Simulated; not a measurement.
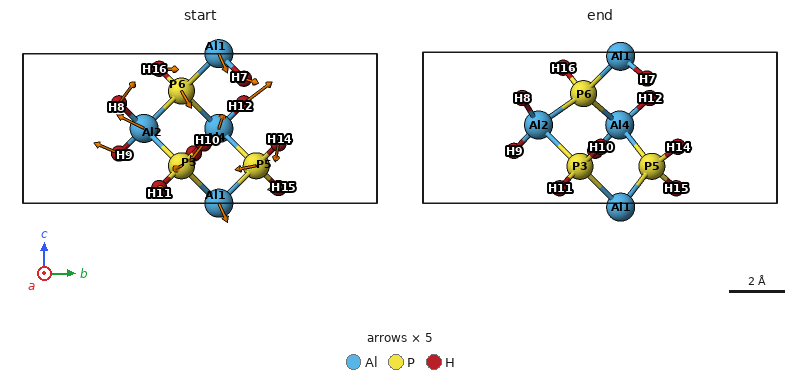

The structure of a wire of composition Al₃P₃H₁₀ before (left) and after (right) a relaxation, at one scale. The orange arrows give the displacements (the part carried along by the change of the cell is left out), magnified 5 times.

Style: ball-and-stick. Shown: the cell of the calculation, with the vacuum cut short, along the a axis.

Case: wire along [0 0 1], 6 atoms a period, capped with H.

Level of theory: DFT PBE, scalar-relativistic, plane waves, PAW.

The input:
```yaml
crystal:
  lattice:
    - [14.9, 0.0, 0.0]
    - [0.0, 15.2, 0.0]
    - [0.0, 0.0, 5.5068011246]
  atoms:
    - { symbol: Al, position: [0.5496853466, 0.5487047148, 0.0] }
    - { symbol: Al, position: [0.5496853466, 0.367559941, 0.5] }
    - { symbol: P, position: [0.6420813387, 0.4581323279, 0.25] }
    - { symbol: Al, position: [0.3648933626, 0.5487047148, 0.5] }
    - { symbol: P, position: [0.4572893546, 0.6392771017, 0.25] }
    - { symbol: P, position: [0.4572893546, 0.4581323279, 0.75] }
    - { symbol: H, position: [0.611682691, 0.6094784273, 0.8322509911] }
    - { symbol: H, position: [0.611682691, 0.3067862284, 0.6677490089] }
    - { symbol: H, position: [0.4876880023, 0.3067862284, 0.3322509911] }
    - { symbol: H, position: [0.6971039818, 0.5120689978, 0.3988772454] }
    - { symbol: H, position: [0.6971039818, 0.404195658, 0.1011227546] }
    - { symbol: H, position: [0.3028960182, 0.6094784273, 0.6677490089] }
    - { symbol: H, position: [0.3028960182, 0.4879310022, 0.3322509911] }
    - { symbol: H, position: [0.5123119977, 0.6932137716, 0.3988772454] }
    - { symbol: H, position: [0.4022667115, 0.6932137716, 0.1011227546] }
    - { symbol: H, position: [0.4022667115, 0.404195658, 0.8988772454] }
basis:
  ecutwfc: 420
kpoints:
  mp_grid: { grid: [1, 1, 6] }
hamiltonian:
  xc: pbe
scf:
  occupations: { method: gaussian, width: 0.05 }
output:
  forces: true
  stress: true
  eigenvalues: true
  populations: true
  write_density: true
  write_potential: true
  elf: true
  volumetric_format: npy
relax:
  adjacent_minimum: "off"
  f_tol: 0.02
  max_steps: 45
  cell: { fix: [a, b, alpha, beta, gamma], stress_tol: 0.03 }
```

Launched with:
```bash
dft run input.yaml --threads 4 --pin off --max-ram 11264MiB --backend cpu --events-out ev --progress --plain --runs-dir out
```

Q: Summarise the run.

A: The largest moves relative to the centre of the atoms, 0.29 Å, are those of H8 and H12. By element the largest moves are H 0.29 Å, Al 0.23 Å, P 0.17 Å. Along the periodic axis the drawn cell goes c 5.507 → 5.556 Å (+0.9 %). Near-neighbour distances that change, for instance: Al2–P3 2.385 → 2.458 Å, Al1–P3 2.385 → 2.415 Å, Al1–P6 2.385 → 2.371 Å, P6–H16 1.420 → 1.425 Å. Among the angles between lasting bonds that change: H8–Al2–H9 109.5° → 123.2°, Al1–P3–Al2 109.5° → 122.8°, Al2–P6–Al4 109.5° → 121.8°. The energy falls by 0.556 eV per cell of the calculation in 7 accepted moves (9 points after the start). Largest force component: 1.3 eV/Å at the start, 0.014 eV/Å at the end. The line search rejected the trial step at point 5 of the run, counted from 0. At 1 point the geometry stayed and the basis and grid were re-selected for the new cell (energy shift of 1.4 meV per cell of the calculation at most each time).

A run of the PBE cell relaxation behind this (16 atoms in its input) took 79 s of wall time on 4 threads of Arm Neoverse V1, with a peak memory of 1.3 GiB. The host was shared, so the time is rough. The program was a development build.
